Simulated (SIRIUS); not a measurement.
## Energy of SiC along an even scaling of the cell

System: SiC (P6₃mc, 4 atoms in the cell).
Method: Kohn-Sham DFT of a periodic cell, PBEsol, dojo-sr-pbesol-0.4.1-standard, no spin polarisation (SIRIUS 7.12.0).

The 7 runs differ only in the geometry, by an even scaling of the cell at fixed fractional positions. The structure derives from an entry of the Crystallography Open Database.

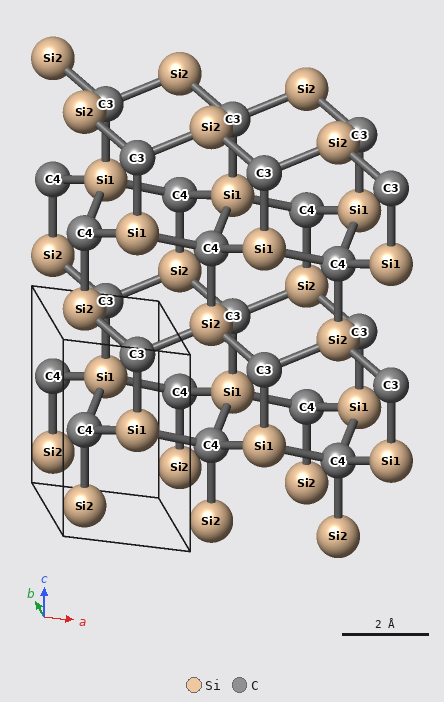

Figure 1. The structure of run 4 (ball-and-stick view of the cell of the calculation, repeated 3 × 2 × 2, seen at an oblique angle; atoms are numbered from 1 in the order of the input).

## Input of run 4
```
{
  "control": {
    "processing_unit": "cpu",
    "verbosity": 2,
    "num_bands_to_print": 15,
    "print_forces": true,
    "print_stress": true
  },
  "parameters": {
    "electronic_structure_method": "pseudopotential",
    "xc_functionals": ["XC_GGA_X_PBE_SOL", "XC_GGA_C_PBE_SOL"],
    "gk_cutoff": 9.1,
    "pw_cutoff": 18.2,
    "ngridk": [10, 10, 5],
    "shiftk": [0, 0, 0],
    "smearing": "fermi_dirac",
    "smearing_width": 0.0018374661,
    "num_bands": 15,
    "num_mag_dims": 0,
    "num_dft_iter": 100,
    "energy_tol": 1e-08,
    "density_tol": 1e-06
  },
  "iterative_solver": {
    "type": "davidson",
    "min_tolerance": 1e-10
  },
  "mixer": {
    "type": "anderson",
    "beta": 0.7,
    "max_history": 8
  },
  "settings": {
    "tol_ne": 1e-10,
    "pseudo_grid_cutoff": 6.5
  },
  "unit_cell": {
    "lattice_vectors": [
      [5.812797559349, 0.0, 0.0],
      [-2.906398779674, 5.034030353375, 0.0],
      [0.0, 0.0, 9.539337477111]
    ],
    "atom_coordinate_units": "lattice",
    "atom_types": ["Si", "C"],
    "atom_files": {
      "Si": "Si.json",
      "C": "C.json"
    },
    "atoms": {
      "Si": [
        [0.6666666667, 0.3333333333, 0.5],
        [0.3333333333, 0.6666666667, 0.0]
      ],
      "C": [
        [0.6666666667, 0.3333333333, 0.885],
        [0.3333333333, 0.6666666667, 0.385]
      ]
    }
  }
}
```

Command:
```bash
upf_to_json Si.upf
upf_to_json C.upf
OMP_NUM_THREADS=1 sirius.scf --input=sirius.json --output=out.json --task=0
```

Run 3 differs from it as follows:
```diff
-      [5.812797559349, 0.0, 0.0],
-      [-2.906398779674, 5.034030353375, 0.0],
-      [0.0, 0.0, 9.539337477111]
+      [5.773784319786, 0.0, 0.0],
+      [-2.886892159799, 5.000243896718, 0.0],
+      [0.0, 0.0, 9.475313148773]
```

## Results, with one run withheld

```tsv
run	volume per atom (Å³)	free energy per atom, from the lowest run given (meV)	pressure (GPa)	gap on the mesh (eV)
1	9.721	30.05	15.82	2.23
2	9.927	13.27	10.15	2.26
3	10.134	?	?	?
4	10.341	0.00	0.33	2.33
5	10.548	2.28	−3.91	2.36
6	10.755	9.79	−7.76	2.39
7	10.961	22.02	−11.24	2.37
```

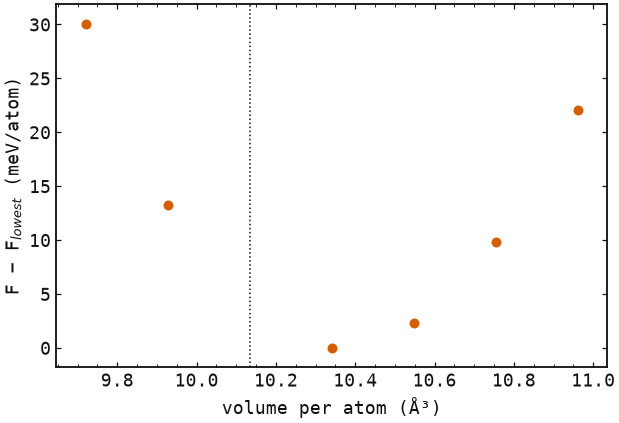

Figure 2. Free energy per atom of the runs given; the dotted line marks run 3.

Fit the runs given and predict run 3.

A cubic polynomial in V^(−2/3) (the Birch–Murnaghan form), fitted to the 6 runs given, misses them by at most 0.02 meV per atom. With x = V^(−2/3) − 0.21042 Å⁻², it reads F = −0.039161 − 14.77 x + 3.6357e+05 x² − 83299 x³ (meV per atom). At run 3 it gives 3.45 meV per atom, and the run itself gives 3.46. The slope of the fit gives a pressure −dF/dV of 5.07 GPa there, and the run prints 5.00 GPa. The two needn't agree exactly: the fit is approximate, and the printed stress is taken on a finite basis. The fit has its minimum at 10.359 Å³ per atom, where V d²F/dV² gives 221 GPa. Cell shape and fractional positions are held, so this is the stiffness under even scaling; the relaxed bulk modulus wasn't computed. The gap on the mesh lies between 2.23 eV (run 1) and 2.39 eV (run 6); run 3 has 2.30 eV. These are gaps of this functional on this mesh, which can miss the band edges; they aren't the measured gap.

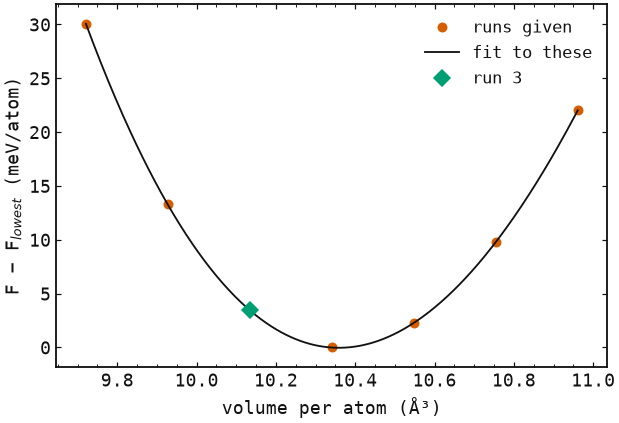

Figure 3. The fit and the withheld run.

## Some lines of the output (run 3)
```
[...]
[find] Efermi                         :       0.40469527
[find] Total energy                   :     -20.51007085 (Ha),     -41.02014170 (Ry)
[find] Free energy (E-TS)             :     -20.51007085 (Ha),     -41.02014170 (Ry)
[find] band gap (eV)                  :       2.29815474
[find] Efermi                         :       0.40469813
[find] Total energy                   :     -20.51007086 (Ha),     -41.02014171 (Ry)
[find] Free energy (E-TS)             :     -20.51007086 (Ha),     -41.02014171 (Ry)
[find] band gap (eV)                  :       2.29808979
[find] Efermi                         :       0.40469923
[find] Total energy                   :     -20.51007086 (Ha),     -41.02014172 (Ry)
[find] Free energy (E-TS)             :     -20.51007086 (Ha),     -41.02014172 (Ry)
[find] band gap (eV)                  :       2.29807855
[find] band gap (eV)                  :       2.29806268
[find] Efermi                         :       0.40469942
```

Cost: 7 timed runs behind this (PBEsol single point; inputs of 4 atoms) took 31 to 41 s of wall time each (median 33 s), on one thread of AMD EPYC 7R43 (Zen 3). The hosts were shared with other jobs, which can slow a run.
